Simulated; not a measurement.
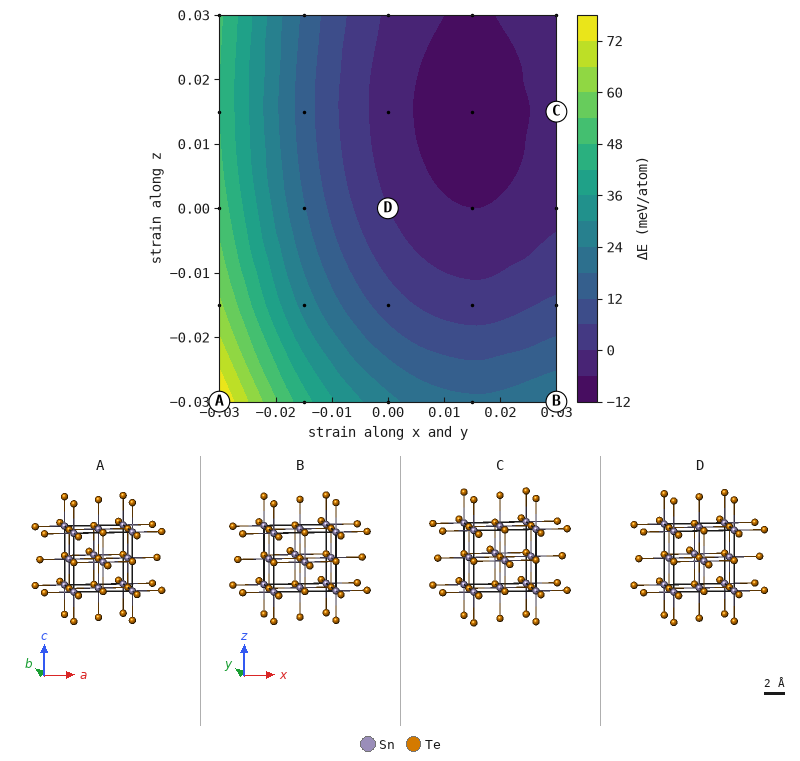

A crystal of SnTe (Fm-3m): the cell is strained equally along x and y and separately along z, with the atoms kept at their fractional coordinates. x, y and z are the Cartesian axes of the input. The map is interpolated between the computed points (dots). The lettered frames are marked on it. A ball-and-stick model of the conventional cell (4 times the calculation's cell), seen along the b axis, with a slight tilt. Lengths and directions refer to the drawn axes.

Computed with DFT PBE, scalar-relativistic, plane waves, PAW. Settings: plane-wave cutoff 420 eV; k-point mesh 10 × 10 × 10; occupations gaussian; smearing width 0.03 eV; no spin polarisation. Energies (free energies at the smearing named) are counted from the cell as listed in its source, which wasn't relaxed.

Describe the energy landscape.

Answer. In pairs of (strain along x and y; strain along z): the lowest computed point lies at (0.015, 0.015) (−8.9 meV/atom), the highest at (−0.030, −0.030) (78.0 meV/atom).  Over the ranges scanned the energy rises more along the first axis, the in-plane strain. The pressure runs from −1.6 GPa at (0.030, 0.030) to 7.5 GPa at (−0.030, −0.030). The frames lie at A (−0.030, −0.030): 78.0 meV/atom, B (0.030, −0.030): 23.3 meV/atom, C (0.030, 0.015): −4.2 meV/atom, D (0.000, 0.000): 0.0 meV/atom.

Run times: 25 of the runs behind this (PBE single point; inputs of 2 atoms) needed 3.1 to 8.1 s of wall time each (median 6.3 s), on one thread of Arm Neoverse V2 or virtual AMD Turin (Zen 5). Launch command: `dft run input.yaml --threads 1 --pin off --max-ram 2560MiB --backend cpu --events-out ev --progress --plain --runs-dir out`. The hosts were shared, so the times are rough. The program was a development build.
